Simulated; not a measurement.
```cif
data_structure
_symmetry_space_group_name_H-M 'P 1'
_symmetry_Int_Tables_number 1
_cell_length_a 3.5201
_cell_length_b 6.2856
_cell_length_c 5.8900
_cell_angle_alpha 90.000
_cell_angle_beta 90.000
_cell_angle_gamma 90.000
_cell_volume 130.32
loop_
_atom_site_label
_atom_site_type_symbol
_atom_site_fract_x
_atom_site_fract_y
_atom_site_fract_z
_atom_site_occupancy
N1 N 0.00000 0.33333 0.25000 1
N2 N 0.50000 0.83333 0.25000 1
N3 N 0.50000 0.16667 0.75000 1
N4 N 0.00000 0.66667 0.75000 1
```

Space group Cmcm; changed on purpose from its base cell (strain -0.0300 x Voigt [1, 0, 0, 0, 0, 0], atoms carried along); spin-polarised.

Method: DFT r2SCAN, scalar-relativistic, plane waves, PAW.

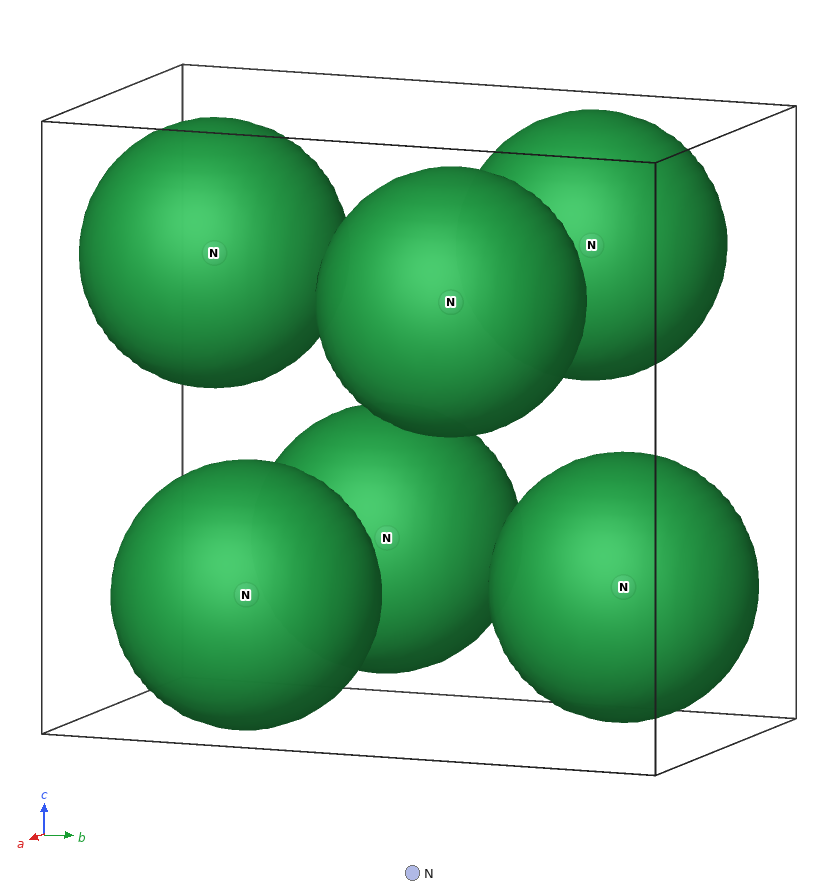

N. Isosurfaces of the spin density (up minus down) at +0.04 (green) and −0.04 e/Å³ (red), seen slightly off an axis.

In a PAW calculation such maps are meaningful between the atoms, not at the nuclei.

Question: Describe the spin distribution.

Answer: The largest spin moments sit on N: +2.9 μB (×4) in one cell of 4 atoms: parallel moments (a ferromagnetic arrangement) in this solution. The cell of the calculation (2 atoms) carries 6.0 μB of net spin moment. Only one sign reaches the isovalue.

The r2SCAN single point behind this (2 atoms in its input) took 18 s (wall time) on one thread of Arm Neoverse V1, with a peak memory of 0.46 GiB. The command was `dft run input.yaml --threads 1 --pin off --max-ram 2560MiB --backend cpu --events-out ev --progress --plain --runs-dir out`. The host was shared, and the program was a development build.
